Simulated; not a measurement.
# Single-point calculation, with input and output: Au

System: Au (P2₁/m, 2 atoms in the cell).
Method: DFT PBEsol, scalar-relativistic, plane waves, PAW, no spin polarisation.

The structure derives from a Materials Project entry. It belongs to a series of runs on one base structure; here: atom 1 (Au) moved by (-0.150, +0.150) A along x and y. Figures and captions count atoms from 1; the log counts them from 0 in places.

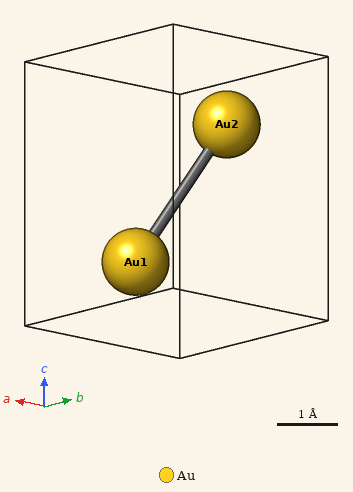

Fig. 1: The input geometry (ball-and-stick view of the cell of the calculation, seen at an oblique angle; atoms are numbered from 1 in the order of the input). Near neighbours in the crystal (not all of them lie inside the picture): Au has 12 Au at 2.82 to 3.07 Å.

Results in brief

| quantity | value |
| --- | --- |
| outcome | converged |
| space group (tolerance 0.01 Å) | P2₁/m (11) |
| electrons treated | 38 |
| free energy | −26014.1543 eV |
| Fermi energy | 19.453 eV |
| gap on the k-point mesh | none (metallic) |
| pressure | −5.12 GPa |
| largest force (length of the vector) | 0.050 eV/Å |
| hardware | 1 thread of Oxide Virtual Turin-like (Zen 5), 32 GiB of memory available, shared host |
| wall time | 36 s |
| peak memory | 0.93 GiB |

Notes

Spin–orbit coupling is left out, which matters for Au. The cell is under a tension of 5.1 GPa at this level, so it is not at its volume of zero pressure.

The input
```yaml
crystal:
  lattice:
    - [1.411309965, -2.555933025, 0.0]
    - [1.411309965, 2.555933025, 0.0]
    - [0.0, 0.0, 4.89316961]
  atoms:
    - { symbol: Au, position: [0.5828423606, 0.3108734044, 0.25] }
    - { symbol: Au, position: [0.33467203, 0.66532797, 0.75] }
basis:
  ecutwfc: 420
kpoints:
  mp_grid: { grid: [20, 20, 10] }
hamiltonian:
  xc: pbesol
scf:
  occupations: { method: gaussian, width: 0.15 }
output:
  forces: true
  stress: true
  eigenvalues: true
  write_density: true
  write_potential: true
  elf: true
  volumetric_format: npy
```

Run as:
```bash
dft run input.yaml --threads 1 --pin off --max-ram 2560MiB --backend cpu --events-out ev --progress --plain --runs-dir out
```

Output
```
Engine: dft, x86_64-unknown-linux-gnu
Pseudopotentials: kind: paw
Pseudopotential: Au, paw, valence charge 19, recommended cutoff 420 eV (normal), Au.paw
Functional definition: PBEsol
  exchange = pbesol_x
  correlation = pbesol_c
Crystal: 2 atoms, lattice volume = 35.301 Å³
Basis set: ecut = 420 eV, 693 PW (Γ), exchange–correlation on 40×40×72 points (8 copies of the dense FFT grid, shifted against one another)
Bands: 23, of which v1, the nominal top of the filled ones, is band 19 counted from 1 (18 counted from 0)
Symmetry: 4 space group operations
Space group: P21/m (ITA 11), of the structure as read, at distance tolerance 3.3e-5 Å
k-points: 1212 of 4000
Non-local potential: Au, projectors of the file, l = 0: 3, l = 1: 2, l = 2: 2, l = 3: 1
PAW form: soft (Blöchl's): semilocal exchange-correlation on the pseudo side does not see the compensation charge
PAW frozen core: Au, regenerated for the run's functional, and the local potential with it (the file was generated under x = pbe(κ = 0.804, μ = 0.2195149727645171), c = pbe(β = 0.06672455060314922))
PAW one-centre angular grid: Au, 590 points (default); XC on 64 Gauss nodes
Initial density: superposition of atomic densities (neutral atoms: chi_scale 0, normalization atom), corrected by the library's trained network
Initial wavefunctions: pseudopotential atomic-orbital guess
Functional: x = pbesol(κ = 0.804, μ = 0.12345679012345678), c = pbesol(β = 0.046)
SCF iter   1: F=—  HF=-26014.157645 eV  |F-HF|=—  |Δ(HF+E_count)|=         —  Δρ=6.71e-3  dr2=1.48e-2  ethr=1.77e-3  ⟨swp⟩=4.3  Hψ=102087  notcnv=0
preconditioner: auto → Kerker (q_TF=auto, 2.762 Å⁻¹)  [metal: Δε(μ)=0.003 eV  Ē_g=10.669 eV  σ=0.150 eV  W_gap=0.01  n_scr=10 (ndim 8)  ℏωp=29.3 eV  f_vac=0.000  D(μ)=0.71/eV (n_scr^D=2)]
SCF iter   2: F=—  HF=-26014.154963 eV  |F-HF|=—  |Δ(HF+E_count)|=   2.68e-3  Δρ=2.90e-3  dr2=2.48e-3  ethr=3.90e-5  ⟨swp⟩=2.0  Hψ=50878  notcnv=0
SCF iter   3: F=—  HF=-26014.154292 eV  |F-HF|=—  |Δ(HF+E_count)|=   6.71e-4  Δρ=6.73e-4  dr2=7.92e-5  ethr=6.51e-6  ⟨swp⟩=2.0  Hψ=37707  notcnv=0
SCF iter   4: F=—  HF=-26014.154309 eV  |F-HF|=—  |Δ(HF+E_count)|=   1.64e-5  Δρ=1.13e-4  dr2=2.15e-6  ethr=2.08e-7  ⟨swp⟩=2.3  Hψ=45780  notcnv=0
SCF iter   5: F=—  HF=-26014.154309 eV  |F-HF|=—  |Δ(HF+E_count)|=   5.17e-7  Δρ=2.37e-5  dr2=2.24e-7  ethr=5.67e-9  ⟨swp⟩=2.6  Hψ=50675  notcnv=0
SCF iter   6: F=-26014.154309 eV  HF=-26014.154309 eV  |F-HF|=3.78e-10  |Δ(HF+E_count)|=   2.04e-8  Δρ=4.41e-6  dr2=6.41e-9  ethr=2.63e-10  ⟨swp⟩=7.7  Hψ=157860  notcnv=0
SCF 1 converged in 6 iterations: F = -26014.154309 eV  dr2 = 6.41e-9
  greatest PAW one-centre occupation: 1.001 electrons in one spin orbital (limit 2), on the Au atom at site 1 (counted from 0), in its partial waves of l = 0
SCF converged after 6 iterations
Free energy (F): -26014.154309 eV
Harris-Foulkes:  -26014.154309 eV  (|F-HF|=3.78e-10)
Internal energy: -26014.146474 eV  (E = F + TS)
E sigma→0 (E₀):  -26014.150392 eV
Entropy (-TS):   -0.007836 eV (-3.918 meV/atom)
Fermi energy:    19.453080 eV
--- Per-component energies (eV) ---
  E_band       = -451.698683
  E_kinetic    = 1207.937171
  E_local      = -3520.850921  (includes V_loc(G=0)·N_el)
  E_nonlocal   = 155.374554
  E_hartree    = 1490.675452
  E_xc         = -452.444564
  E_vxc        = -548.249873  (∫ρ·V_xc dr)
  E_paw        = -19131.444980  (= ΣΔE_a)
  E_vpaw       = -727.263198  (= ΣTr[D̂ρ^β])
  E_aug_tail   = 0.002800  (compensation charges beyond the density's cutoff)
  E_ewald      = -5764.014944
  E_core_change = 0.618958  (= ΣΔE_core)
  E_smearing   = -0.007836  (= −TS)
  E_closure    = 0.000000  (closes the sum)
  Σ components = -26014.154309   (vs F -26014.154309, Δ=0.00e0)
--- Forces (eV/Å), atoms counted from 1 ---
  atom   1  Au     0.00910160    -0.04935726    -0.00000000
  atom   2  Au    -0.00910160     0.04935726     0.00000000
  max |Σ_I F_I| component: 0.00e0 eV/Å
--- Stress (GPa, compression-positive) ---
       -4.073222       0.210538      -0.000000
        0.210538      -5.666985       0.000000
       -0.000000       0.000000      -5.627706
  P = ⅓ Tr σ = -5.1226 GPa (-51.226 kbar)
--- Band table (eV; the first three rows and the last of 1212) ---
  k-point 0: bands = ["-85.8806", "-85.8724", "-37.3570", "-37.2228", "-37.1986", "-37.1909", "-37.1858", "-37.1846", "9.9250", "12.3478", "14.5883", "14.7618", "15.2860", "15.4364", "15.6183", "15.7495", "16.5073", "17.0662", "17.6186", "18.3667", "21.9040", "33.7058", "34.8782"]
  k-point 1: bands = ["-85.8804", "-85.8726", "-37.3529", "-37.2220", "-37.1987", "-37.1914", "-37.1885", "-37.1863", "10.0041", "12.3404", "14.5794", "14.7563", "15.2608", "15.4138", "15.5945", "15.8084", "16.5479", "17.0753", "17.5791", "17.8277", "22.6000", "33.6056", "34.9061"]
  k-point 2: bands = ["-85.8798", "-85.8732", "-37.3408", "-37.2196", "-37.2034", "-37.1953", "-37.1931", "-37.1878", "10.2361", "12.3041", "14.5588", "14.7499", "15.1909", "15.3653", "15.5322", "15.9670", "16.6219", "16.8556", "17.0931", "17.4642", "24.0813", "33.3326", "34.8006"]
  k-point 1211: bands = ["-85.8699", "-85.8699", "-37.3729", "-37.3729", "-37.2382", "-37.2382", "-37.2255", "-37.2255", "12.6393", "12.6393", "13.6574", "13.6574", "16.3782", "16.3782", "17.4602", "17.4602", "17.7287", "17.7287", "19.4641", "19.4641", "23.0973", "23.0973", "31.7091"]
```

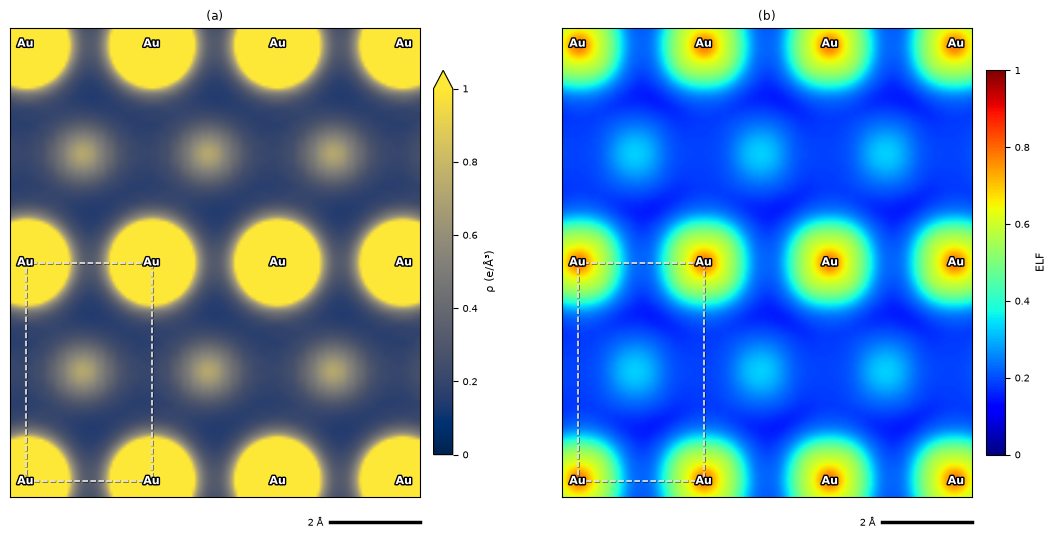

Fig. 2: (a) valence electron density; (b) ELF on the (001) plane of the conventional cell. Au–Au (2.82 Å): ρ is about 0.32 e/Å³ halfway; the ELF is about 0.25 at the midpoint; no shared electron pair. Away from the nuclei the density in this plane falls to 0.15 e/Å³ at its lowest. The strong features right at Au lie inside the PAW spheres (semicore, d or f shells) and say nothing about bonding. In a PAW calculation such maps are meaningful between the atoms, not at the nuclei.
